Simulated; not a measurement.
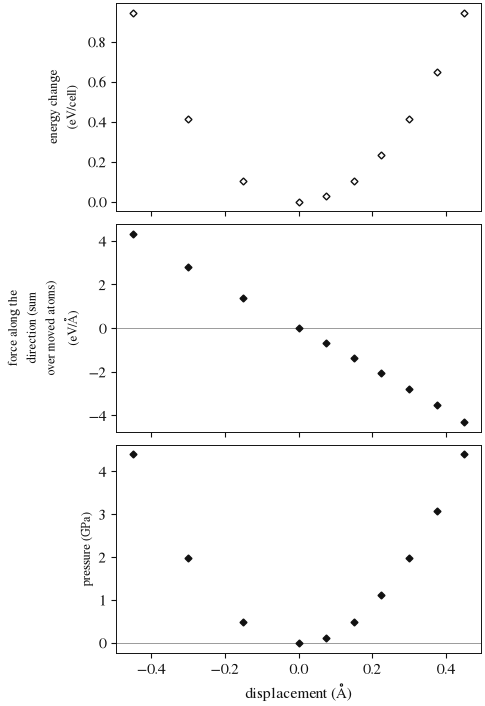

Plotted: energy change, force along the direction (sum over moved atoms) and pressure against displacement for AlRu, space group Pm-3m (No. 221).

The given structure:
```yaml
crystal:
  lattice:
    - [-2.97641, 2.97641, 2.97641]
    - [2.97641, -2.97641, 2.97641]
    - [2.97641, 2.97641, -2.97641]
  atoms:
    - { symbol: Al, position: [0.50000, 0.50000, 0.00000] }
    - { symbol: Al, position: [0.00000, 0.00000, 0.00000] }
    - { symbol: Al, position: [0.00000, 0.50000, 0.50000] }
    - { symbol: Al, position: [0.50000, 0.00000, 0.50000] }
    - { symbol: Ru, position: [0.50000, 0.50000, 0.50000] }
    - { symbol: Ru, position: [0.00000, 0.00000, 0.50000] }
    - { symbol: Ru, position: [0.00000, 0.50000, 0.00000] }
    - { symbol: Ru, position: [0.50000, 0.00000, 0.00000] }
```

Method: one atom of a crystal moved along a line, all else fixed, by plane-wave density functional theory with PAW datasets, free energies less that of the undisturbed cell, pressure positive in compression; scalar-relativistic. Level: PBEsol, no spin polarisation.

wave cutoff 420 eV; k mesh 14×14×14; occupations Gaussian; smearing width 0.15 eV; k shift (0, 0, 0) (mesh steps); start relaxed; moved atom 1; direction (0, 1, 0) (Cartesian unit vector).

The points at displacement −0.3, 0.15 and 0.45 follow from computed ones by symmetry.

Does the undistorted structure sit at the bottom of the curve?

Answer. Yes: the energy rises on both sides of the starting structure, which is therefore a minimum along this path.

Read off the course of the force along the direction (sum over moved atoms).

Answer. It falls from 4.33 eV/Å at displacement −0.450 Å to −4.33 eV/Å at 0.450 Å, and changes sign near 0.00 Å.

Run times: 7 of the runs behind this (PBEsol single point; inputs of 8 atoms) needed 12 to 47 s of wall time each (median 33 s), on one thread of AMD EPYC 9R45 (Zen 5). Launch command: `dft run input.yaml --threads 1 --pin off --max-ram 2560MiB --backend cpu --events-out ev --progress --plain --runs-dir out`. The hosts were shared with other jobs. The program was a development build.
